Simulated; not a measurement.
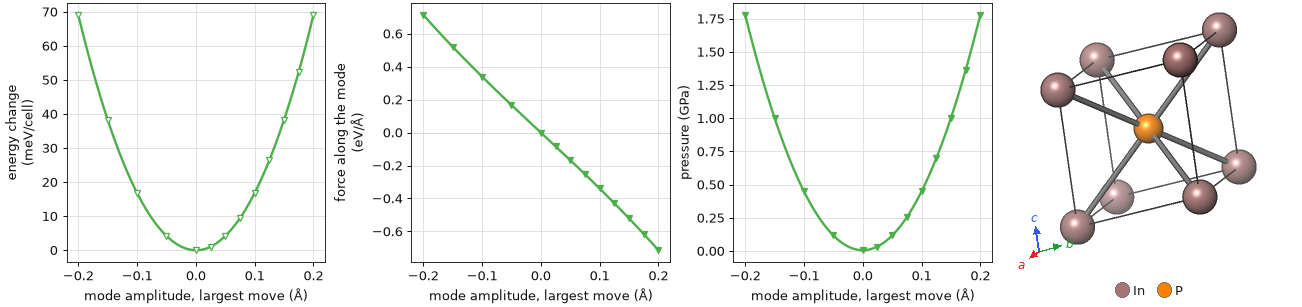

The figure shows the energy change, force along the mode and pressure against mode amplitude for InP, space group Fm-3m (No. 225). The cell is drawn beside the plot.

The given structure:
```yaml
crystal:
  lattice:
    - [0.00000, 2.77016, 2.77016]
    - [2.77016, 0.00000, 2.77016]
    - [2.77016, 2.77016, 0.00000]
  atoms:
    - { symbol: In, position: [0.00000, 0.00000, 0.00000] }
    - { symbol: P, position: [0.50000, 0.50000, 0.50000] }
```

Displacement pattern for amplitude 1 (x, y, z for each atom, in the order of the cell):
| atom | x | y | z |
| --- | --- | --- | --- |
| In1 | −0.19 | −0.19 | 0.00 |
| P2 | 0.71 | 0.71 | 0.00 |

How it was computed, with an electronic-structure code: a normal mode of the cell frozen into a crystal at growing amplitude, by plane-wave density functional theory with PAW datasets, free energies less that of the undisturbed cell, pressure positive in compression; scalar-relativistic. Level: PBE, no spin polarisation.

wave cutoff 420 eV; k mesh 18×18×18; occupations Gaussian; smearing width 0.15 eV; k shift (0, 0, 0) (mesh steps); start relaxed.

The points at mode amplitude −0.15, −0.05, 0.1 and 0.2 follow from computed ones by symmetry.

> Is the starting structure at a minimum along this coordinate?

Yes: the energy rises on both sides of the starting structure, which is therefore a minimum along this path.

> How does the force along the mode vary with mode amplitude?

It falls from 0.71 eV/Å at mode amplitude −0.200 Å to −0.71 eV/Å at 0.200 Å, and changes sign near 0.000 Å.

> How does the pressure vary with mode amplitude?

It goes from 1.779 GPa at mode amplitude −0.200 Å to 1.779 GPa at 0.200 Å, not monotonically, with a low of 0.006 GPa at 0.000 Å.

> What does the calculation give for the harmonic force constant k (E = k x²/2 near the start)?

3.33 eV/Å².

Run times: 9 of the runs behind this (PBE single point; inputs of 2 atoms) took 17 to 73 s of wall time each (median 70 s), on 2 threads of Intel Xeon at 2.5 GHz (Skylake/Cascade Lake). Launch command: `dft run input.yaml --threads 2 --pin off --max-ram 5120MiB --backend cpu --events-out ev --progress --plain --runs-dir out`. The hosts were shared, so the times are rough. The program was a development build.
